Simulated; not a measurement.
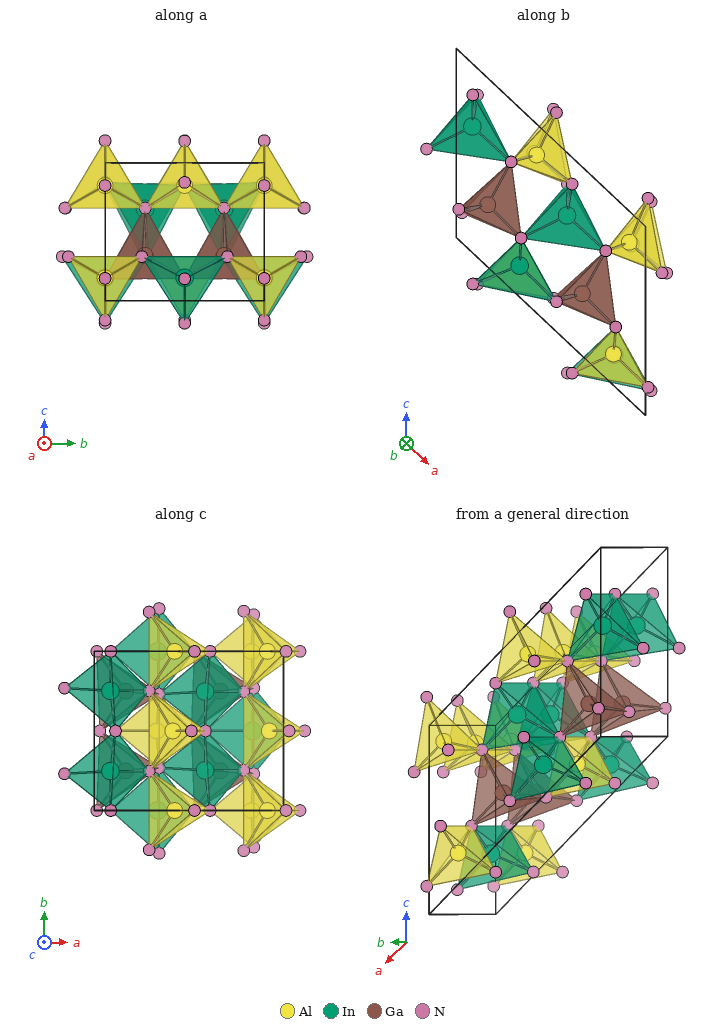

Polyhedral representation of a periodic structure, projected along the a axis, along the b axis, along the c axis and from a general direction. Thin lines show the conventional unit cell, with boundary atoms drawn in all their periodic places. Some atoms of the next cells are drawn as well.

Sticks mark Al–N up to 2.40 Å, Ga–N up to 2.51 Å, In–N up to 2.67 Å (cut-off distances).

The composition is Al₃In₃Ga₂N₈.

### Give the coordination environment of In.

Four N in a distorted tetrahedral arrangement.

### Which atoms are bonded to Ga?

Four N in a distorted tetrahedral arrangement.

### Is the bonded network molecular, chain-like, layered or three-dimensional?

The bonds build a three-dimensional framework.

### Which coordination polyhedra are shown, and how do they join?

The polyhedra are AlN4 tetrahedra, GaN4 tetrahedra and InN4 tetrahedra; they share corners.

The initial geometry was a structure listed in the Materials Project, with elements exchanged, so it need not be a known form of the compound. Atoms and cell were optimised with DFT PBEsol, scalar-relativistic, plane waves, PAW.

Run time: the PBEsol cell relaxation behind this (16 atoms in its input) took 3.7 min (wall time) on 2 threads of AMD EPYC 9R45 (Zen 5), with a peak memory of 1.7 GiB. The command was `dft run input.yaml --threads 2 --pin off --max-ram 5120MiB --backend cpu --events-out ev --progress --plain --runs-dir out`. The host was shared with other jobs. The program was a development build.
